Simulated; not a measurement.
Sr₂H₅Rh

Input

```
crystal:
  lattice:
    - [-2.6683672927, 2.6683672927, 3.878292465]
    - [2.6683672927, -2.6683672927, 3.878292465]
    - [2.6683672927, 2.6683672927, -3.878292465]
  atoms:
    - { symbol: Sr, position: [0.74936963, 0.24936963, 0.5] }
    - { symbol: Sr, position: [0.24936963, 0.74936963, 0.5] }
    - { symbol: H, position: [0.7727806, 0.21575322, 0.0] }
    - { symbol: H, position: [0.21575322, 0.21575322, 0.44297262] }
    - { symbol: H, position: [0.7727806, 0.7727806, 0.55702738] }
    - { symbol: H, position: [0.21575322, 0.7727806, 0.0] }
    - { symbol: H, position: [0.23949676, 0.23949676, 0.0] }
    - { symbol: Rh, position: [0.00769435, 0.00769435, 0.0] }
basis:
  ecutwfc: 420
kpoints:
  mp_grid: { grid: [6, 6, 6] }
hamiltonian:
  xc: pbe
scf:
  occupations: { method: gaussian, width: 0.02 }
output:
  forces: true
  stress: true
  eigenvalues: true
  write_density: true
  write_potential: true
  elf: true
  volumetric_format: npy
relax:
  adjacent_minimum: "off"
  f_tol: 0.02
  max_steps: 70
  cell: { stress_tol: 0.1 }
```

Launched as:

```sh
dft run input.yaml --threads 2 --pin off --max-ram 5120MiB --backend cpu --events-out ev --progress --plain --runs-dir out
```

Below, planes, directions and counts refer to the conventional cell (a = 5.36 Å, b = 5.36 Å, c = 7.78 Å, α = 90.00°, β = 90.00°, γ = 90.00°).

The fields are those of the run's last geometry, not of the input's.

Space group I4mm; a structure from a database of computed crystals, not necessarily the ambient phase; computed without spin polarisation.

The calculation used an electronic-structure code, DFT PBE, scalar-relativistic, plane waves, PAW.

The density is the valence pseudo-density of a PAW calculation; it isn't the true density close to the nuclei.

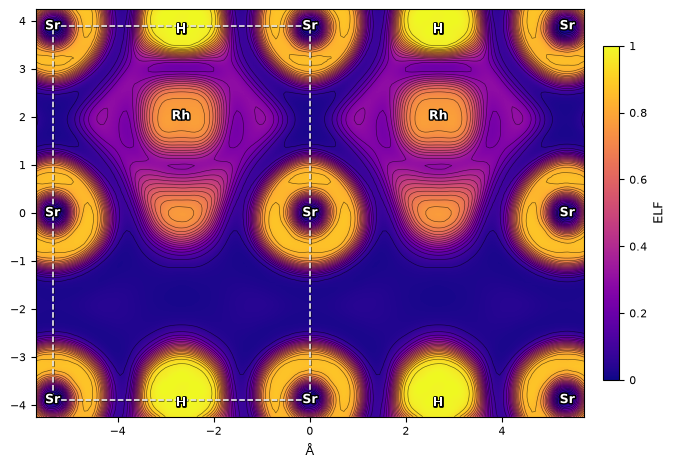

Figure 1. ELF on the (100) plane of the conventional cell.

Q: Describe what can be read from this map.

A: Atoms in the plane: Sr, H and Rh. Sr–H (2.68 Å): the ELF climbs to about 1 towards the hydrogen: a hydride-like H with a filled shell, bound largely ionically. Rh–H (1.80 Å): the ELF climbs to about 1 towards the hydrogen. The features right at Sr and Rh lie inside the PAW spheres, where the map follows smoothed inner orbitals and isn't to be read closely.

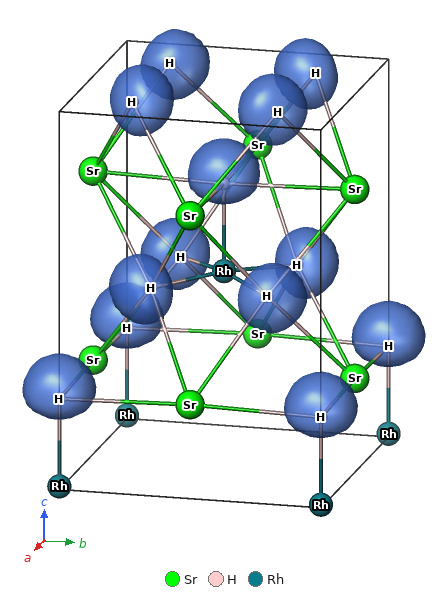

Figure 2. Isosurface of the electron localisation function at 0.9 (blue), seen slightly off an axis. Core shells and regions of very low density are left out. Sticks mark near contacts.

Q: Describe the localisation domains.

A: The ELF exceeds this value in ten regions around hydrogen nuclei, counted in one cell of 16 atoms. Any copies at cell faces, edges or corners count once. Profiles from the grid: Rh–H (1.69 Å): the ELF climbs to about 1 towards the hydrogen.

Q: Metal or insulator at this level of theory?

A: It is gapped, with a Kohn–Sham gap of 0.63 eV on the k-point mesh (the band edges may lie off the mesh, which would make the gap smaller).

The PBE cell relaxation behind this (8 atoms in its input) took 13 s on 2 threads of Intel Xeon Platinum 8488C (Sapphire Rapids), with a peak memory of 0.46 GiB. The host was shared, and the program was a development build.
